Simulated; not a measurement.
System: C (space group C2/m).

How it was computed, with an electronic-structure code: plane-wave DFT, no spin polarisation; energies at scaled volumes of the given cell, shape and fractions fixed, counted from the fit's minimum, third-order Birch-Murnaghan fit. All runs: no spin polarisation.

- k mesh: 13×13×8
- occupations: Fermi–Dirac
- smearing width: 0.05 eV
- potentials: built-in PAW

Settings that differ: r2SCAN: density cutoff 2000 eV, wave cutoff 500 eV; LDA: density cutoff 1680 eV, wave cutoff 420 eV.

Describe the result: the pressure against volume, with one curve for each functional. The cases: r2SCAN; LDA.

The fitted equilibrium volumes, smallest first, are LDA 9.015, r2SCAN 9.147 Å³/atom. The fitted bulk moduli, smallest first, are r2SCAN 275.3, LDA 278.9 GPa. For r2SCAN, the pressure falls from 18.80 GPa at volume 8.6036 Å³/atom to −14.59 GPa at 9.7019 Å³/atom, and changes sign near 9.15 Å³/atom. For LDA, the pressure falls from 14.17 GPa at volume 8.6036 Å³/atom to −17.96 GPa at 9.7019 Å³/atom, and changes sign near 9.02 Å³/atom.

r2SCAN:
| volume (Å³/atom) | pressure (GPa) |
| --- | --- |
| 8.6036 | 18.80 |
| 8.7866 | 11.89 |
| 8.9697 | 5.59 |
| 9.1527 | −0.17 |
| 9.3358 | −5.42 |
| 9.5188 | −10.22 |
| 9.7019 | −14.59 |

LDA:
| volume (Å³/atom) | pressure (GPa) |
| --- | --- |
| 8.6036 | 14.17 |
| 8.7866 | 7.51 |
| 8.9697 | 1.44 |
| 9.1527 | −4.10 |
| 9.3358 | −9.15 |
| 9.5188 | −13.76 |
| 9.7019 | −17.96 |

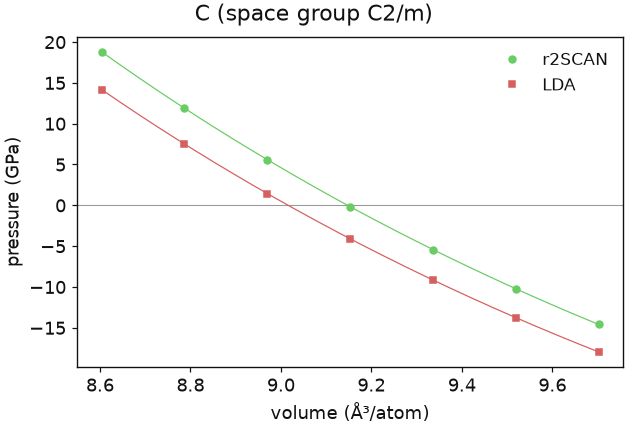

Keep in mind: the atomic fractions, and in a volume scan the shape, are frozen while scaling, which makes layered, chain and framework solids too stiff.

Wall-clock times with 2 atoms in the input: LDA single point (7 runs), 1.8 to 3.7 s each; r2SCAN single point (7 runs), 3.7 to 5.5 s each; LDA equation of state, 17 s; r2SCAN equation of state, 31 s. They ran on 2 threads of AMD EPYC 7R43 (Zen 3). This isn't a like-for-like benchmark. The hosts were shared, so the times are rough. The program was a development build.
